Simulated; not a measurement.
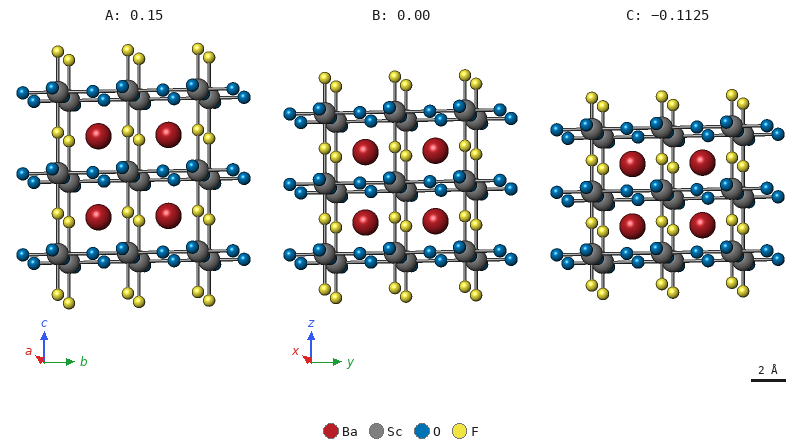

Solid BaScO$_{2}$F (P4/mmm): the cell is strained along z alone, with the atoms kept at their fractional coordinates. x, y and z are the Cartesian axes of the input. A ball-and-stick model of the cell of the calculation, repeated 1 × 2 × 2 with one cell outlined, seen along the a axis, with a slight tilt.

Theory: DFT PBE, scalar-relativistic, plane waves, PAW. Settings: plane-wave cutoff 420 eV; k-point mesh 6 × 6 × 6; occupations gaussian; smearing width 0.05 eV; no spin polarisation. Energies (free energies at the smearing named) are counted from the relaxed crystal.

### Rank the frames from lowest to highest energy.

Lowest first: B (the strain 0.00, 0 meV/atom), A (the strain 0.15, 142 meV/atom), C (the strain −0.1125, 187 meV/atom). Over the whole scan: of the computed points the lowest is at the strain 0.00, 0 meV/atom. The distortion keeps the space group P4/mmm. At the strain −0.15 the cell of the drawing goes c 4.196 → 3.566 Å.

Cost: 10 of the runs behind this (PBE single point; inputs of 5 atoms) needed 2.1 to 3.3 s of wall time each (median 2.5 s), on one thread of Intel Xeon 6975P-C (Granite Rapids). The hosts were shared, and the program was a development build.
